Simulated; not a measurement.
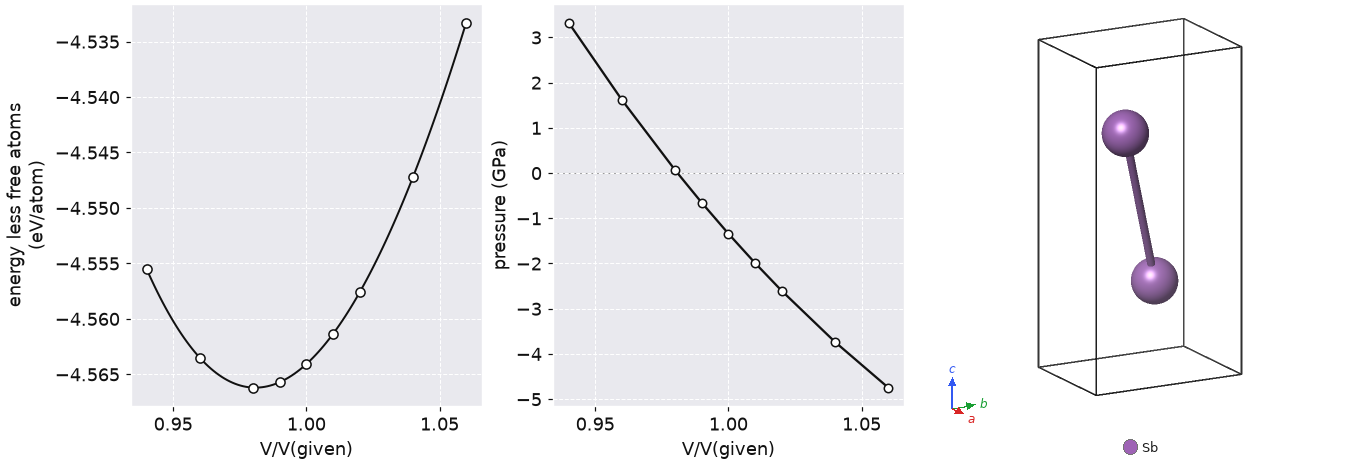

The picture above shows the energy less free atoms and pressure against V/V(given) for Sb, space group P6_3/mmc (No. 194). The conventional cell is drawn beside the plot.

Structure:
```xyz
2
Lattice="3.3690 0.0000 0.0000 -1.6845 2.9176 0.0000 0.0000 0.0000 5.3300" Properties=species:S:1:pos:R:3 pbc="T T T"
Sb    0.0000    1.9451    1.3325
Sb    1.6845    0.9725    3.9975
```

Method: periodic Kohn-Sham DFT of a crystal at fixed atoms, scaled to the stated factor times the given cell; pressure positive in compression, energy less spherical unpolarised free atoms. Level: LDA.

method all-electron LAPW; relativity scalar; k mesh 12×12×7; occupations Fermi–Dirac; smearing width 0.03 eV; basis error target 0.5 (meV/atom); nucleus Gaussian.

V(given) is 26.20 Å³/atom.

> Give the fitted equation-of-state parameters.

A third-order Birch–Murnaghan fit gives V0 = 25.69 Å³/atom, B0 = 71.8 GPa and B′ = 4.0.

> How does the pressure vary with V/V(given)?

It falls from 3.327 GPa at V/V(given) 0.94 to −4.746 GPa at 1.06, and changes sign near 0.98.

Caveats: no spin-orbit coupling on heavy atoms; the atomic fractions, and in a volume scan the shape, are frozen while scaling, which makes layered, chain and framework solids too stiff.

Timing: 9 timed runs behind this (inputs of 2 atoms) needed 14 to 25 s of wall time each (median 16 s), on one thread of Arm Neoverse V2. Launch command: `dft run input.yaml --threads 1 --pin off --max-ram 3072MiB --backend cpu --events-out ev --progress --plain --runs-dir out`. The hosts were shared with other jobs. The program was a development build.
